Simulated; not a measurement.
The cell of ZnCd₃S₄ in space group P-43m. Origin of the cell: the geometry relaxed with the program, DFT, PBEsol, plane waves, PAW.

```yaml
crystal:
  lattice:
    - [5.70519, 0.00000, 0.00000]
    - [0.00000, 5.70519, 0.00000]
    - [0.00000, 0.00000, 5.70519]
  atoms:
    - { symbol: Zn, position: [0.00000, 0.00000, 0.00000] }
    - { symbol: Cd, position: [0.00000, 0.50000, 0.50000] }
    - { symbol: Cd, position: [0.50000, 0.50000, 0.00000] }
    - { symbol: Cd, position: [0.50000, 0.00000, 0.50000] }
    - { symbol: S, position: [0.76306, 0.76306, 0.23694] }
    - { symbol: S, position: [0.76306, 0.23694, 0.76306] }
    - { symbol: S, position: [0.23694, 0.76306, 0.76306] }
    - { symbol: S, position: [0.23694, 0.23694, 0.23694] }
```

Bond valence s = exp((R0 − d)/b), R0 fitted to published crystal structures with b = 0.37 Å; R0 in Å: Zn2+–S 2.088; Cd2+–S 2.282.

Calculate the bond-valence sums (anions within 5 Å).

Answer.
| site | x, y, z | formal valence | bond-valence sum | difference |
| --- | --- | --- | --- | --- |
| Zn1 | 0.000, 0.000, 0.000 | +2 | 2.03 | 0.03 |
| Cd1 | 0.000, 0.500, 0.500 | +2 | 2.14 | 0.14 |
| S1 | 0.763, 0.763, 0.237 | −2 | 2.11 | 0.11 |

The global instability index (root mean square of the differences over all atoms) is 0.12 v.u.: moderate strain, common in real structures.

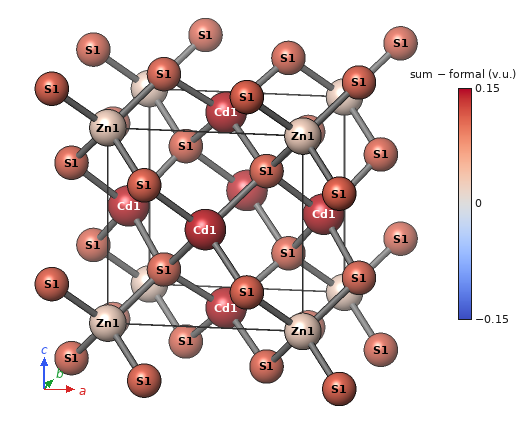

Atoms coloured by sum less the size of the formal valence, view slightly off an axis.

Timing: a run of the PBEsol relaxation behind this (8 atoms in its input) took 11 s on 2 threads of AMD EPYC 7R13 (Zen 3), with a peak memory of 0.69 GiB. Launch command: `dft run input.yaml --threads 2 --pin off --max-ram 20275MiB --backend cpu --events-out ev --progress --plain --runs-dir out`. The host was shared, and the program was a development build.
